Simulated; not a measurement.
## Single-point calculation, with input and output: Ni₃Si

- system: Ni₃Si (Pm-3m, 4 atoms in the cell)
- method: DFT, LDA, PAW with the program's default frozen-core files, scalar-relativistic, spin-polarised

The structure derives from an entry of the Crystallography Open Database. It belongs to a series of runs on one base structure; here: collinear moments without spin-orbit coupling, PAW files. Figures and captions count atoms from 1; the log counts them from 0 in places.

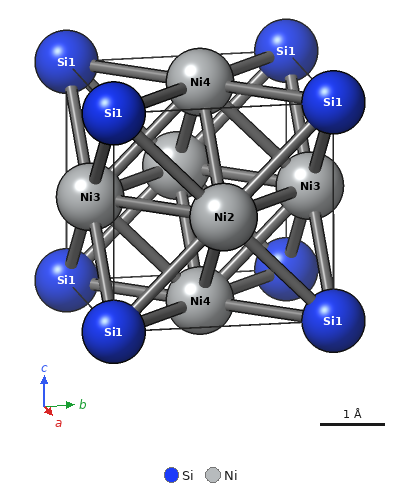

Fig. 1: The input geometry (ball-and-stick view of the cell of the calculation, seen slightly off an axis; atoms are numbered from 1 in the order of the input). An atom can appear more than once, as a periodic image. Near neighbours in the periodic cell (some may lie outside the picture): Si has 12 Ni at 2.50 Å; Ni has 8 Ni at 2.50 Å and 4 Si at 2.50 Å.

Key numbers

```csv
quantity,value
outcome,converged
space group (tolerance 0.01 Å),Pm-3m (221)
electrons treated,58
free energy,−17930.6973 eV
Fermi energy,16.452 eV
net moment of the cell,0.00 μB
integrated absolute moment,0.00 μB
pressure,−20.23 GPa
largest force (length of the vector),under 0.001 eV/Å
hardware,"2 threads of Arm Neoverse V2, 24 GiB of memory available, shared host"
wall time,3.1 s (CPU time 5.9 s)
peak memory,0.32 GiB
```

Notes

Warnings of the run: starting moments were lost or changed. The cell is under a tension of 20 GPa at this level, so it is not at its volume of zero pressure.

The input
```yaml
crystal:
  lattice:
    - [3.542, 0.0, 0.0]
    - [0.0, 3.542, 0.0]
    - [0.0, 0.0, 3.542]
  atoms:
    - { symbol: Si, position: [0.0, 0.0, 0.0] }
    - { symbol: Ni, position: [0.0, 0.5, 0.5], spin: 1.5 }
    - { symbol: Ni, position: [0.5, 0.0, 0.5], spin: 1.5 }
    - { symbol: Ni, position: [0.5, 0.5, 0.0], spin: 1.5 }
magnetization:
  spin_polarized: true
kpoints:
  mp_grid: { grid: [7, 7, 7] }
scf:
  occupations: { method: fermi_dirac, width: 0.025 }
  lower_state_search: "off"
hamiltonian:
  xc: lda
  pseudopotentials: { kind: paw }
output:
  forces: true
  stress: true
  eigenvalues: true
```

Launched with:
```bash
dft run input.yaml --threads 2 --pin off --max-ram 6144MiB --backend cpu --events-out ev --progress --plain --runs-dir out
```

Output
```
Engine: dft, aarch64-unknown-linux-gnu
Pseudopotentials: kind: paw
Pseudopotential: Si, paw, valence charge 4, recommended cutoff 420 eV (normal), Si.paw
Pseudopotential: Ni, paw, valence charge 18, recommended cutoff 420 eV (normal), Ni.paw
Functional definition: SPW92
  exchange = slater_x
  correlation = pw_c
Crystal: 4 atoms, lattice volume = 44.437 Å³
Basis set: ecut = 420 eV, 895 PW (Γ)
Bands: 38, of which v1, the nominal top of the filled ones, is band 29 counted from 1 (28 counted from 0)
Symmetry: 48 space group operations
Space group: Pm-3m (ITA 221), of the structure as read, at distance tolerance 3.5e-5 Å
Magnetic group: BNS 221.92 (UNI 1594), of the structure as read, at distance tolerance 3.5e-5 Å
k-points: 20 of 343
Non-local potential: Si, projectors of the file, l = 0: 2, l = 1: 2, l = 2: 2
Non-local potential: Ni, projectors of the file, l = 0: 3, l = 1: 2, l = 2: 3, l = 3: 1
PAW form: soft (Blöchl's): semilocal exchange-correlation on the pseudo side does not see the compensation charge
PAW frozen core: Si, regenerated for the run's functional, and the local potential with it (the file was generated under x = pbe(κ = 0.804, μ = 0.2195149727645171), c = pbe(β = 0.06672455060314922))
PAW frozen core: Ni, regenerated for the run's functional, and the local potential with it (the file was generated under x = pbe(κ = 0.804, μ = 0.2195149727645171), c = pbe(β = 0.06672455060314922))
PAW one-centre angular grid: Si, 110 points (default); XC on 64 Gauss nodes
PAW one-centre angular grid: Ni, 590 points (default); XC on 64 Gauss nodes
Initial density: superposition of atomic densities (chi_scale 0.1, normalization cell)
Starting moments: Σ|m| = 4.5 μB on 3 of 4 sites
Initial wavefunctions: pseudopotential atomic-orbital guess
Functional: x = slater, c = lda
SCF iter   1: F=—  HF=-17930.204646 eV  |F-HF|=—  |Δ(HF+E_count)|=         —  Δρ=1.41e-1 (↑8.95e-2 ↓1.41e-1)  dr2=2.16e0  dr2_m=5.27e0  M=1.109 μB ∫|m|=1.582 μB  β_m=0.30  ethr=3.10e-3  ⟨swp⟩=5.9  Hψ=5558  notcnv=0
preconditioner: auto → Kerker (q_TF=auto, 2.852 Å⁻¹)  [metal: Δε(μ)=0.013 eV  Ē_g=9.683 eV  σ=0.025 eV  W_gap=0.13  n_scr=18 (ndim 8)  ℏωp=32.5 eV  f_vac=0.000  D(μ)=3.81/eV (n_scr^D=32)]
spin=Collinear: Kerker preconditioning applied to the charge; magnetization (m = ρ↑ − ρ↓) channel mixes plain (no charge-response kernel on spin).
SCF iter   2: F=—  HF=-17930.360832 eV  |F-HF|=—  |Δ(HF+E_count)|=   1.56e-1  Δρ=9.27e-2 (↑8.39e-2 ↓9.27e-2)  dr2=6.96e-1  dr2_m=3.09e0  M=0.962 μB ∫|m|=1.436 μB  β_m=0.30  ethr=3.10e-3  ⟨swp⟩=2.0  Hψ=2078  notcnv=0  defer=101
SCF iter   3: F=—  HF=-17930.417962 eV  |F-HF|=—  |Δ(HF+E_count)|=   5.71e-2  Δρ=7.97e-2 (↑6.94e-2 ↓7.97e-2)  dr2=3.80e-1  dr2_m=2.23e0  M=0.697 μB ∫|m|=1.168 μB  β_m=0.30  ethr=1.20e-3  ⟨swp⟩=2.0  Hψ=1660  notcnv=0  defer=101
SCF iter   4: F=—  HF=-17930.431829 eV  |F-HF|=—  |Δ(HF+E_count)|=   1.39e-2  Δρ=6.56e-2 (↑6.56e-2 ↓5.16e-2)  dr2=6.59e-2  dr2_m=1.39e0  M=0.594 μB ∫|m|=1.014 μB  β_m=0.30  ethr=6.55e-4  ⟨swp⟩=3.0  Hψ=2619  notcnv=0  defer=101
SCF iter   5: F=—  HF=-17930.523273 eV  |F-HF|=—  |Δ(HF+E_count)|=   9.14e-2  Δρ=5.14e-2 (↑5.14e-2 ↓4.98e-2)  dr2=3.71e-3  dr2_m=1.04e0  M=0.413 μB ∫|m|=0.807 μB  β_m=0.30  ethr=1.14e-4  ⟨swp⟩=2.7  Hψ=2325  notcnv=0  defer=92
SCF iter   6: F=—  HF=-17930.583963 eV  |F-HF|=—  |Δ(HF+E_count)|=   6.07e-2  Δρ=4.13e-2 (↑4.13e-2 ↓3.92e-2)  dr2=2.69e-3  dr2_m=6.60e-1  M=0.342 μB ∫|m|=0.690 μB  β_m=0.30  ethr=6.40e-6  ⟨swp⟩=2.2  Hψ=2863  notcnv=0  defer=92
SCF iter   7: F=—  HF=-17930.622299 eV  |F-HF|=—  |Δ(HF+E_count)|=   3.83e-2  Δρ=3.36e-2 (↑3.30e-2 ↓3.36e-2)  dr2=2.50e-4  dr2_m=4.52e-1  M=0.258 μB ∫|m|=0.573 μB  β_m=0.30  ethr=4.63e-6  ⟨swp⟩=2.0  Hψ=2249  notcnv=0  defer=92
SCF iter   8: F=—  HF=-17930.647587 eV  |F-HF|=—  |Δ(HF+E_count)|=   2.53e-2  Δρ=2.64e-2 (↑2.54e-2 ↓2.64e-2)  dr2=2.81e-4  dr2_m=2.73e-1  M=0.236 μB ∫|m|=0.502 μB  β_m=0.30  ethr=4.31e-7  ⟨swp⟩=2.1  Hψ=2745  notcnv=0  defer=92
SCF iter   9: F=—  HF=-17930.663448 eV  |F-HF|=—  |Δ(HF+E_count)|=   1.59e-2  Δρ=2.19e-2 (↑2.05e-2 ↓2.19e-2)  dr2=7.47e-4  dr2_m=1.83e-1  M=0.194 μB ∫|m|=0.425 μB  β_m=0.30  ethr=4.31e-7  ⟨swp⟩=2.0  Hψ=2701  notcnv=0  defer=92
Mixer restart at iter 9: flushing history
spin-set hold released at iteration 9 (site moments contracting): the magnetisation degrees of freedom join the quasi-Newton model from the next iteration; the mixer history was flushed
SCF iter  10: F=—  HF=-17930.673895 eV  |F-HF|=—  |Δ(HF+E_count)|=   1.04e-2  Δρ=1.83e-2 (↑1.75e-2 ↓1.83e-2)  dr2=3.09e-4  dr2_m=1.31e-1  M=0.149 μB ∫|m|=0.352 μB  β_m=0.40  ethr=4.31e-7  ⟨swp⟩=2.0  Hψ=2383  notcnv=0  defer=92
SCF iter  11: F=—  HF=-17930.694758 eV  |F-HF|=—  |Δ(HF+E_count)|=   2.09e-2  Δρ=6.17e-3 (↑4.32e-3 ↓6.17e-3)  dr2=1.03e-3  dr2_m=1.12e-2  M=0.051 μB ∫|m|=0.130 μB  β_m=0.53  ethr=4.31e-7  ⟨swp⟩=2.9  Hψ=3138  notcnv=0  defer=92
SCF iter  12: F=—  HF=-17930.697167 eV  |F-HF|=—  |Δ(HF+E_count)|=   2.41e-3  Δρ=1.48e-3 (↑1.43e-3 ↓1.48e-3)  dr2=1.22e-3  dr2_m=3.49e-4  M=0.004 μB ∫|m|=0.018 μB  β_m=0.56  ethr=4.31e-7  ⟨swp⟩=2.2  Hψ=2752  notcnv=0  defer=90
SCF iter  13: F=—  HF=-17930.697150 eV  |F-HF|=—  |Δ(HF+E_count)|=   1.68e-5  Δρ=8.03e-4 (↑8.03e-4 ↓3.68e-4)  dr2=4.50e-5  dr2_m=1.35e-4  M=0.006 μB ∫|m|=0.020 μB  β_m=0.78  ethr=4.31e-7  ⟨swp⟩=2.1  Hψ=2289  notcnv=0  defer=90
SCF iter  14: F=—  HF=-17930.697257 eV  |F-HF|=—  |Δ(HF+E_count)|=   1.07e-4  Δρ=8.83e-5 (↑8.83e-5 ↓3.81e-5)  dr2=2.87e-6  dr2_m=3.22e-7  M=-0.000 μB ∫|m|=0.001 μB  β_m=0.85  ethr=7.76e-8  ⟨swp⟩=2.1  Hψ=2237  notcnv=0  defer=90
SCF iter  15: F=—  HF=-17930.697257 eV  |F-HF|=—  |Δ(HF+E_count)|=   6.97e-7  Δρ=5.98e-5 (↑3.92e-5 ↓5.98e-5)  dr2=2.56e-6  dr2_m=4.81e-8  M=0.000 μB ∫|m|=0.000 μB  β_m=0.92  ethr=4.94e-9  ⟨swp⟩=1.9  Hψ=1685  notcnv=0  defer=90
iter 16 did not close the SCF: its close was put off for a magnetic moment that had not settled (scf_convergence_deferred on its scf_iter line)
SCF iter  16: F=-17930.697257 eV  HF=-17930.697257 eV  |F-HF|=3.99e-9  |Δ(HF+E_count)|=   3.67e-7  Δρ=4.91e-6 (↑4.91e-6 ↓1.09e-6)  dr2=3.11e-9  dr2_m=2.51e-9  M=-0.000 μB ∫|m|=0.000 μB  β_m=0.82  ethr=1.72e-10  ⟨swp⟩=8.7  Hψ=6975  notcnv=0
iter 17 did not close the SCF: its close was put off for a magnetic moment that had not settled (scf_convergence_deferred on its scf_iter line)
SCF iter  17: F=-17930.697257 eV  HF=-17930.697257 eV  |F-HF|=1.75e-9  |Δ(HF+E_count)|=   2.84e-9  Δρ=2.52e-6 (↑2.52e-6 ↓1.21e-6)  dr2=3.33e-9  dr2_m=2.54e-10  M=0.000 μB ∫|m|=0.000 μB  β_m=0.91  ethr=5.36e-12  ⟨swp⟩=1.7  Hψ=4389  notcnv=0
SCF iter  18: F=-17930.697257 eV  HF=-17930.697257 eV  |F-HF|=7.28e-11  |Δ(HF+E_count)|=  1.42e-10  Δρ=2.29e-7 (↑2.13e-7 ↓2.29e-7)  dr2=8.19e-11  dr2_m=6.97e-13  M=-0.000 μB ∫|m|=0.000 μB  ethr=5.36e-12  ⟨swp⟩=1.9  Hψ=3591  notcnv=0
WARN: the starting moments were not kept: the SCF closed with an absolute magnetisation of 7.6e-7 μB, where they sum to 4.5 μB in size (3 sites). That is at most 0.1 of that sum. Measured as dr2_m measures the in/out step, that magnetisation stands 1.5e-13 eV from none, at or under the dr2_threshold of 1.0e-7 eV: it is no larger than a step whose dr2_m would equal this threshold. The system may hold no moment; this SCF shows only that its start led to no more than that. To try another start: raise the starting moments (crystal.atoms[].spin, magnetization.per_species, magnetization.initial_magnetization, or on a non-collinear deck that types none of these the spinor_matrix: blocks that start its atoms; where the total moment is fixed, keep their sum and leave initial_magnetization as it is; typed ones take the place of any that the run laid by itself, positive ones on a crystal's lanthanoids without a Hubbard term where scf.initial_density.shell_occupations: [] is typed) or, if the notice of its spin-set hold's release reads "site moments contracting" or "site moments show no strong build", lengthen the hold (scf.mixing.spin_hold: { on: { confirm: 4 } }). Each may lead to a state that holds a moment. A second SCF, from the converged charge density, with the starting moments and any scf.initial_density.shell_occupations laid on it anew, would have followed, and was not run: the deck does not ask for one (magnetization.retry_lost_moments is false, the default). To let it run, set magnetization.retry_lost_moments: true and run the deck again, where that key's refused combinations let it; where memory then withholds it, that run's warning says so.
SCF 1 converged in 18 iterations: F = -17930.697257 eV  dr2 = 8.19e-11
  greatest PAW one-centre occupation: 1.001 electrons in one spin orbital (limit 2), on the Ni atom at site 1 (counted from 0), in its partial waves of l = 1
```

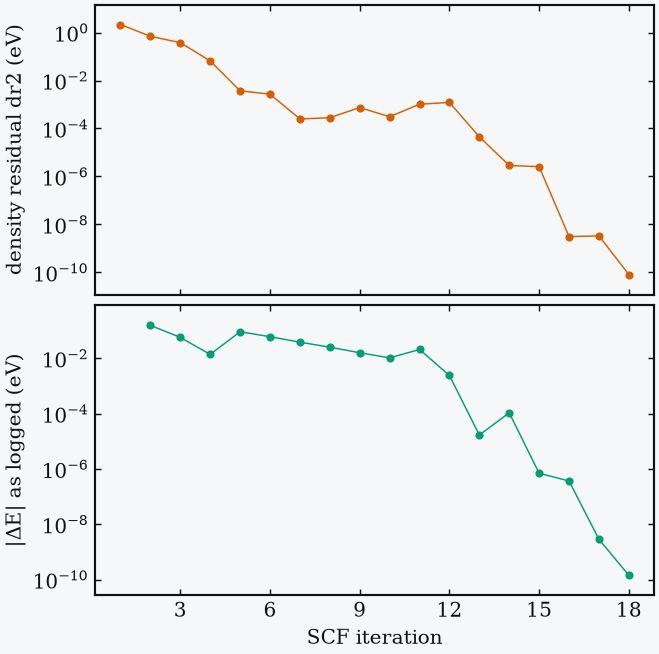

Fig. 2: Convergence of the self-consistent field: density residual dr2 and size of the energy change against the SCF iteration. The residual falls unevenly and jumps up by a factor of two or more 2 times on the way down.

```
SCF converged after 18 iterations
Magnetization: -0.0000 μB (29.0000 up, 29.0000 down)
Absolute magnetization: 0.0000 μB (∫|ρ↑−ρ↓|, with the PAW one-centre terms)
Spin contamination: 0.0000 ħ² per cell (⟨S²⟩ above its minimum at these occupations)
Per-site moments (μB) at R_I (Å): [(-5.9342071574242866e-8, 1.0331360403221348), (6.66805329239461e-8, 1.0331360403221348), (6.668053336552394e-8, 1.0331360403221348), (6.668053261755263e-8, 1.0331360403221348)]
Free energy (F): -17930.697257 eV
Harris-Foulkes:  -17930.697257 eV  (|F-HF|=7.28e-11)
Internal energy: -17930.694823 eV  (E = F + TS)
E sigma→0 (E₀):  -17930.696040 eV
Entropy (-TS):   -0.002434 eV (-0.609 meV/atom)
Fermi energy:    16.452033 eV
--- Per-component energies (eV) ---
  E_band       = -887.946047
  E_kinetic    = 895.623404
  E_local      = -11777.422316  (includes V_loc(G=0)·N_el)
  E_nonlocal   = 1942.799449
  E_hartree    = 5007.443374
  E_xc         = -310.837553
  E_vxc        = -378.712064  (∫ρ·V_xc dr)
  E_paw        = -5178.122221  (= ΣΔE_a)
  E_vpaw       = -1585.123319  (= ΣTr[D̂ρ^β])
  E_aug_tail   = 0.001103  (compensation charges beyond the density's cutoff)
  E_ewald      = -8511.566755
  E_core_change = 1.386692  (= ΣΔE_core)
  E_smearing   = -0.002434  (= −TS)
  E_closure    = 0.000000  (closes the sum)
  Σ components = -17930.697257   (vs F -17930.697257, Δ=0.00e0)
--- Forces (eV/Å), atoms counted from 1 ---
  atom   1  Si    -0.00000000     0.00000000     0.00000000
  atom   2  Ni     0.00000000     0.00000000     0.00000000
  atom   3  Ni     0.00000000    -0.00000000     0.00000000
  atom   4  Ni     0.00000000    -0.00000000    -0.00000000
  max |Σ_I F_I| component: 1.83e-28 eV/Å
--- Stress (GPa, compression-positive) ---
      -20.230735      -0.000000       0.000000
       -0.000000     -20.230735       0.000000
        0.000000       0.000000     -20.230735
  P = ⅓ Tr σ = -20.2307 GPa (-202.307 kbar)
--- Band table (eV; the first three rows and the last of 40) ---
  k-point 0 ↑: bands = ["-85.8237", "-85.7912", "-85.7912", "-46.7204", "-46.7204", "-46.7204", "-46.6704", "-46.6704", "-46.6704", "-46.5113", "-46.5113", "-46.5113", "4.7771", "11.7410", "12.5626", "12.5626", "13.0404", "13.0404", "13.0404", "14.9677", "14.9677", "14.9677", "15.6153", "15.6153", "15.6153", "15.8878", "15.8878", "16.1920", "16.4863", "16.4863", "16.4863", "20.9279", "22.6633", "22.6633", "26.6851", "26.6851", "26.6851", "30.1732"]
  k-point 1 ↑: bands = ["-85.8223", "-85.7926", "-85.7912", "-46.7171", "-46.7171", "-46.7160", "-46.6715", "-46.6715", "-46.6707", "-46.5164", "-46.5135", "-46.5135", "5.0094", "11.7149", "12.2701", "12.7250", "13.0200", "13.0200", "13.1055", "14.6174", "14.6174", "14.8968", "15.0441", "15.7082", "15.7082", "15.8602", "15.8903", "16.0979", "16.4865", "16.9580", "16.9580", "21.3257", "22.6307", "23.4359", "25.9182", "25.9182", "26.2237", "28.9376"]
  k-point 2 ↑: bands = ["-85.8184", "-85.7964", "-85.7912", "-46.7086", "-46.7086", "-46.7053", "-46.6749", "-46.6749", "-46.6713", "-46.5287", "-46.5186", "-46.5186", "5.6734", "10.6220", "12.3677", "12.9406", "12.9406", "13.1540", "13.2751", "14.3461", "14.3461", "14.6303", "14.7142", "15.4903", "15.4903", "15.5944", "15.7729", "15.9477", "16.4870", "18.1539", "18.1539", "21.4222", "22.5420", "23.9716", "23.9716", "24.3524", "26.9855", "27.6827"]
  k-point 19 ↓: bands = ["-85.8030", "-85.8014", "-85.8014", "-46.7417", "-46.7408", "-46.7408", "-46.6564", "-46.6242", "-46.6242", "-46.6233", "-46.4831", "-46.4831", "8.4242", "11.6169", "12.1577", "12.1577", "13.0355", "13.0355", "13.2345", "14.3188", "14.3188", "14.4104", "14.9571", "15.1462", "15.1462", "15.3341", "15.3341", "15.9583", "16.2698", "16.3243", "16.3243", "17.8290", "20.4100", "20.4100", "21.2425", "30.8771", "30.8771", "31.9337"]
```
